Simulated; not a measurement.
# HgS (F-43m): convergence with k mesh

Aim: find how far k mesh must go before the results for HgS settle, at r2SCAN. This setting moves, with any that are tied to it; all else stays.

All numbers are computed with an electronic-structure code; they aren't measurements. Logs are shortened: lines on timing, memory, paths and dates and some standing lists are left out, and cuts for length are marked.

**1. The crystal as given**

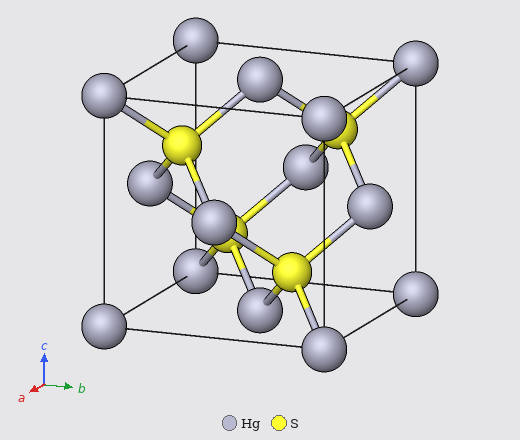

The structure, seen slightly off an axis (mercury light grey, sulfur yellow).

Measurements of this composition are mostly on another form, of space group No. 152.

**2. With k mesh 3 × 3 × 3**

input.yaml

```yaml
crystal:
  lattice:
    - [0.0, 2.92585, 2.92585]
    - [2.92585, 0.0, 2.92585]
    - [2.92585, 2.92585, 0.0]
  atoms:
    - { symbol: Hg, position: [0.0, 0.0, 0.0] }
    - { symbol: S, position: [0.75, 0.75, 0.75] }
hamiltonian:
  xc: r2scan
  pseudopotentials: { kind: paw }
kpoints:
  mp_grid: { grid: [3, 3, 3] }
scf:
  occupations: { method: fermi_dirac, width: 0.05 }
output:
  forces: true
  stress: true
  eigenvalues: true
```

Potentials or basis: built-in PAW.

Started as:

```bash
dft run input.yaml --threads 2 --pin off --max-ram 5632MiB --backend cpu --events-out ev --progress --plain --runs-dir out
```

Run time: 2.6 s. Hardware: 2 threads of Intel Xeon at 2.50GHz (Skylake/Cascade Lake), shared host; peak memory 0.45 GiB.

What came out:

```
Free energy            : -14733.8363 eV
Pressure               : 3.5 GPa
Band gap on the k mesh : none (metal or under the smearing width)
```

**3. With k mesh 4 × 4 × 4**

Changes to input.yaml since step 2:

```diff
@@ -12,3 +12,3 @@
 kpoints:
-  mp_grid: { grid: [3, 3, 3] }
+  mp_grid: { grid: [4, 4, 4] }
 scf:
```

Potentials or basis: built-in PAW.

Started as:

```bash
dft run input.yaml --threads 2 --pin off --max-ram 5632MiB --backend cpu --events-out ev --progress --plain --runs-dir out
```

It took 2.9 s on 2 threads of Intel Xeon at 2.50GHz (Skylake/Cascade Lake), shared host; peak memory 0.45 GiB.

Results:

| Quantity | Value |
| --- | --- |
| Free energy | -14733.9898 eV |
| Pressure | 2.8 GPa |
| Band gap on the k mesh | none (metal or under the smearing width) |

**4. With k mesh 5 × 5 × 5**

Changes to input.yaml since step 3:

```diff
@@ -12,3 +12,3 @@
 kpoints:
-  mp_grid: { grid: [4, 4, 4] }
+  mp_grid: { grid: [5, 5, 5] }
 scf:
```

Started as:

```bash
dft run input.yaml --threads 2 --pin off --max-ram 5632MiB --backend cpu --events-out ev --progress --plain --runs-dir out
```

It took 3 s on 2 threads of Intel Xeon at 2.50GHz (Skylake/Cascade Lake), shared host; peak memory 0.45 GiB.

What came out:

* Free energy: -14734.0258 eV
* Pressure: 2.6 GPa
* Band gap on the k mesh: none (metal or under the smearing width)

**5. With k mesh 6 × 6 × 6**

Changes to input.yaml since step 4:

```diff
@@ -12,3 +12,3 @@
 kpoints:
-  mp_grid: { grid: [5, 5, 5] }
+  mp_grid: { grid: [6, 6, 6] }
 scf:
```

Started as:

```bash
dft run input.yaml --threads 2 --pin off --max-ram 5632MiB --backend cpu --events-out ev --progress --plain --runs-dir out
```

Wall time 3.7 s (2 threads of Intel Xeon at 2.50GHz (Skylake/Cascade Lake), shared host); peak memory 0.47 GiB.

Results:

```
Free energy            : -14734.0359 eV
Pressure               : 2.6 GPa
Band gap on the k mesh : none (metal or under the smearing width)
```

**6. With k mesh 7 × 7 × 7**

Changes to input.yaml since step 5:

```diff
@@ -12,3 +12,3 @@
 kpoints:
-  mp_grid: { grid: [6, 6, 6] }
+  mp_grid: { grid: [7, 7, 7] }
 scf:
```

Potentials or basis: built-in PAW.

Started as:

```bash
dft run input.yaml --threads 2 --pin off --max-ram 5632MiB --backend cpu --events-out ev --progress --plain --runs-dir out
```

Wall time 4.1 s (2 threads of Intel Xeon at 2.50GHz (Skylake/Cascade Lake), shared host); peak memory 0.47 GiB.

The run converged. Its results:

```yaml
Free_energy: -14734.0393 eV
Pressure: 2.5 GPa
Band_gap_on_the_k_mesh: none (metal or under the smearing width)
```

**7. With k mesh 9 × 9 × 9**

Changes to input.yaml since step 6:

```diff
@@ -12,3 +12,3 @@
 kpoints:
-  mp_grid: { grid: [7, 7, 7] }
+  mp_grid: { grid: [9, 9, 9] }
 scf:
```

Started as:

```bash
dft run input.yaml --threads 2 --pin off --max-ram 5632MiB --backend cpu --events-out ev --progress --plain --runs-dir out
```

Wall time 5.7 s (2 threads of Intel Xeon at 2.50GHz (Skylake/Cascade Lake), shared host); peak memory 0.5 GiB.

The run converged. Its results:

| Quantity | Value |
| --- | --- |
| Free energy | -14734.0412 eV |
| Pressure | 2.5 GPa |
| Band gap on the k mesh | none (metal or under the smearing width) |

**8. With k mesh 11 × 11 × 11**

Changes to input.yaml since step 7:

```diff
@@ -12,3 +12,3 @@
 kpoints:
-  mp_grid: { grid: [9, 9, 9] }
+  mp_grid: { grid: [11, 11, 11] }
 scf:
```

Started as:

```bash
dft run input.yaml --threads 2 --pin off --max-ram 5632MiB --backend cpu --events-out ev --progress --plain --runs-dir out
```

Wall time 8.5 s (2 threads of Intel Xeon at 2.50GHz (Skylake/Cascade Lake), shared host); peak memory 0.53 GiB.

It converged, with:

```yaml
Free_energy: -14734.0416 eV
Pressure: 2.5 GPa
Band_gap_on_the_k_mesh: none (metal or under the smearing width)
```

**9. With k mesh 13 × 13 × 13**

Changes to input.yaml since step 8:

```diff
@@ -12,3 +12,3 @@
 kpoints:
-  mp_grid: { grid: [11, 11, 11] }
+  mp_grid: { grid: [13, 13, 13] }
 scf:
```

Potentials or basis: built-in PAW.

Started as:

```bash
dft run input.yaml --threads 2 --pin off --max-ram 5632MiB --backend cpu --events-out ev --progress --plain --runs-dir out
```

Standard output:

```text
Warning: RAYON_NUM_THREADS=2 ignored (pool sized by the plan → 2); use --threads N
Engine: dft, x86_64-unknown-linux-gnu
Pseudopotentials: kind: paw
Pseudopotential: Hg, paw, valence charge 20, recommended cutoff 500 eV (meta_gga), Hg.paw
Pseudopotential: S, paw, valence charge 6, recommended cutoff 500 eV (meta_gga), S.paw
Functional definition: r2SCAN
  parameter k0 = 0.174
  parameter k1 = 0.065
  parameter a1 = 4.9479
  exchange = r2scan_x(k0 = k0, k1 = k1, a1 = a1)
  correlation = r2scan_c
Crystal: 2 atoms, lattice volume = 50.094 Å³
Basis set: ecut = 500 eV, 1243 PW (Γ), exchange–correlation on 128×128×128 points (64 copies of the dense FFT grid, shifted against one another)
Bands: 17, of which v1, the nominal top of the filled ones, is band 13 counted from 1 (12 counted from 0)
Symmetry: 24 space group operations
Space group: F-43m (ITA 216), of the structure as read, at distance tolerance 3.7e-5 Å
k-points: 84 of 2197 (time reversal used)
Non-local potential: Hg, projectors of the file, l = 0: 3, l = 1: 2, l = 2: 2, l = 3: 1
Non-local potential: S, projectors of the file, l = 0: 2, l = 1: 2, l = 2: 2
PAW form: soft (Blöchl's): semilocal exchange-correlation on the pseudo side does not see the compensation charge
PAW frozen core: Hg, regenerated for the run's functional (the file was generated under x = pbe(κ = 0.804, μ = 0.2195149727645171), c = pbe(β = 0.06672455060314922))
PAW frozen core: S, regenerated for the run's functional (the file was generated under x = pbe(κ = 0.804, μ = 0.2195149727645171), c = pbe(β = 0.06672455060314922))
PAW one-centre angular grid: Hg, 590 points (default); XC on 160 Gauss nodes
PAW one-centre angular grid: S, 302 points (default); XC on 160 Gauss nodes
Initial density: superposition of atomic densities (neutral atoms: chi_scale 0, normalization atom), corrected by the library's trained network
Initial wavefunctions: pseudopotential atomic-orbital guess
Functional: x = r2scan, c = r2scan; τ floored in thin density (d = 2e-4 eV/Å³)
SCF iter   1: F=—  HF=-14734.038969 eV  |F-HF|=—  |Δ(HF+E_count)|=         —  Δρ=7.68e-3  dr2=2.30e-2  dr2_τ=2.49e-2  ethr=1.77e-3  ⟨swp⟩=6.0  Hψ=7373  notcnv=0
preconditioner: auto → none  [insulator: Δε(μ)=0.622 eV  Ē_g=12.166 eV  σ=0.050 eV  W_gap=0.91  n_scr=14 (ndim 8)  ℏωp=22.3 eV  f_vac=0.123  D(μ)=0.02/eV (n_scr^D=0)  ε∞_Penn≈4.3]
SCF iter   2: F=—  HF=-14734.041924 eV  |F-HF|=—  |Δ(HF+E_count)|=   2.96e-3  Δρ=3.71e-3  dr2=3.81e-3  dr2_τ=1.59e-3  ethr=8.85e-5  ⟨swp⟩=2.0  Hψ=3100  notcnv=0
SCF iter   3: F=—  HF=-14734.041506 eV  |F-HF|=—  |Δ(HF+E_count)|=   4.18e-4  Δρ=1.97e-3  dr2=5.60e-4  dr2_τ=9.99e-5  ethr=1.46e-5  ⟨swp⟩=2.2  Hψ=2050  notcnv=0
SCF iter   4: F=—  HF=-14734.041675 eV  |F-HF|=—  |Δ(HF+E_count)|=   1.69e-4  Δρ=1.95e-4  dr2=8.75e-6  dr2_τ=1.69e-6  ethr=2.15e-6  ⟨swp⟩=1.0  Hψ=1429  notcnv=0
SCF iter   5: F=—  HF=-14734.041670 eV  |F-HF|=—  |Δ(HF+E_count)|=   4.89e-6  Δρ=3.13e-5  dr2=2.27e-7  dr2_τ=4.78e-8  ethr=3.37e-8  ⟨swp⟩=2.0  Hψ=2186  notcnv=0
SCF iter   6: F=-14734.041671 eV  HF=-14734.041671 eV  |F-HF|=1.09e-8  |Δ(HF+E_count)|=   3.37e-7  Δρ=8.33e-6  dr2=1.74e-8  dr2_τ=4.75e-9  ethr=3.85e-10  ⟨swp⟩=6.2  Hψ=6314  notcnv=0
SCF 1 converged in 6 iterations: F = -14734.041671 eV  dr2 = 1.74e-8
SCF converged after 6 iterations
Free energy (F): -14734.041671 eV
Harris-Foulkes:  -14734.041671 eV  (|F-HF|=1.09e-8)
Internal energy: -14734.041459 eV  (E = F + TS)
E sigma→0 (E₀):  -14734.041565 eV
Entropy (-TS):   -0.000212 eV (-0.106 meV/atom)
Fermi energy:    8.200109 eV
--- Per-component energies (eV) ---
  E_band       = -518.462491
  E_kinetic    = 709.282026
  E_local      = -3432.569801  (includes V_loc(G=0)·N_el)
  E_nonlocal   = 103.273303
  E_hartree    = 1462.154957
  E_xc         = -299.019284
  E_vxc        = -383.080625  (∫ρ·V_xc dr)
  E_paw        = -10580.567244  (= ΣΔE_a)
  E_vpaw       = -464.079790  (= ΣTr[D̂ρ^β])
  E_aug_tail   = 0.000397  (compensation charges beyond the density's cutoff)
  E_vtau       = 24.407364  (kinetic-family band-sum trace: ∫τ·v_τ [+ j·A + Jᵃ·Aᵃ] dr)
  E_ewald      = -2696.337119
  E_core_change = -0.258694  (= ΣΔE_core)
  E_smearing   = -0.000212  (= −TS)
  E_closure    = -0.000000  (closes the sum)
  Σ components = -14734.041671   (vs F -14734.041671, Δ=0.00e0)
--- Forces (eV/Å), atoms counted from 1 ---
  atom   1  Hg    -0.00000000    -0.00000000    -0.00000000
  atom   2  S      0.00000000    -0.00000000     0.00000000
  max |Σ_I F_I| component: 2.87e-16 eV/Å
--- Stress (GPa, compression-positive) ---
        2.509764       0.000000      -0.000000
       -0.000000       2.509764       0.000000
       -0.000000       0.000000       2.509764
  P = ⅓ Tr σ = 2.5098 GPa (25.098 kbar)
--- Band table (eV; the first three rows and the last of 84) ---
  k-point 0: bands = ["-108.4505", "-56.3166", "-56.3166", "-56.3166", "-5.7601", "0.6943", "0.6943", "0.6943", "1.6572", "1.6572", "7.9252", "8.0836", "8.0836", "8.0836", "14.5187", "14.5187", "14.5187"]
  k-point 1: bands = ["-108.4505", "-56.3166", "-56.3166", "-56.3166", "-5.7299", "0.7053", "0.7096", "0.7096", "1.6559", "1.6559", "7.1995", "8.0218", "8.0218", "8.7134", "14.2994", "14.6054", "14.6054"]
  k-point 2: bands = ["-108.4505", "-56.3168", "-56.3166", "-56.3166", "-5.6452", "0.7495", "0.7510", "0.7510", "1.6547", "1.6547", "6.3091", "7.8544", "7.8544", "9.2974", "13.9845", "14.8238", "14.8238"]
  k-point 83: bands = ["-108.4505", "-56.3174", "-56.3172", "-56.3170", "-5.0294", "1.0566", "1.1936", "1.5247", "1.6149", "2.3863", "2.8755", "5.1805", "5.7536", "12.2012", "13.6400", "15.2544", "16.4902"]
```

Run time: 12 s. Hardware: 2 threads of Intel Xeon at 2.50GHz (Skylake/Cascade Lake), shared host; peak memory 0.56 GiB.

What came out:

```
Free energy            : -14734.0417 eV
Pressure               : 2.5 GPa
Band gap on the k mesh : none (metal or under the smearing width)
```

**10. The series at a glance**

```tsv
k mesh	energy less the tightest run, at zero smearing (meV/atom)	pressure (GPa)	SCF cycles	CPU time (s)	peak memory (GiB)
3 × 3 × 3	104.43	3.53	6	4.3	0.45
4 × 4 × 4	26.65	2.82	6	5	0.45
5 × 5 × 5	8.31	2.62	6	5.2	0.45
6 × 6 × 6	3.09	2.55	6	6.5	0.47
7 × 7 × 7	1.32	2.53	6	7.5	0.47
9 × 9 × 9	0.31	2.52	6	10	0.5
11 × 11 × 11	0.08	2.51	6	16	0.53
13 × 13 × 13	0.00	2.51	6	23	0.56
```

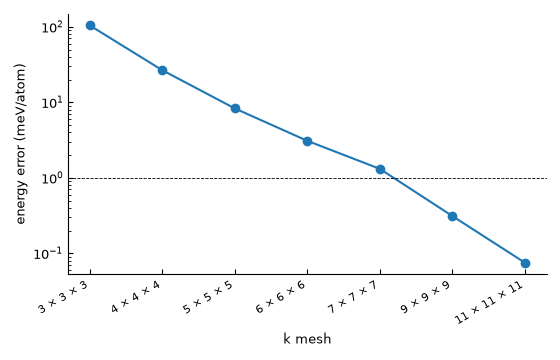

Size of the energy error against the tightest run, which is left out; errors under 0.01 meV/atom are drawn at 0.01, and the dashed line marks 1 meV/atom.

Against the tightest run, the energy stays within 1 meV/atom from 9 × 9 × 9 on; the pressure stays within 0.1 GPa from 6 × 6 × 6 on. Meshes of other sizes hit other points, so gaps and Fermi surfaces needn't settle smoothly. The tightest run that finished is the yardstick and may itself not be fully converged.
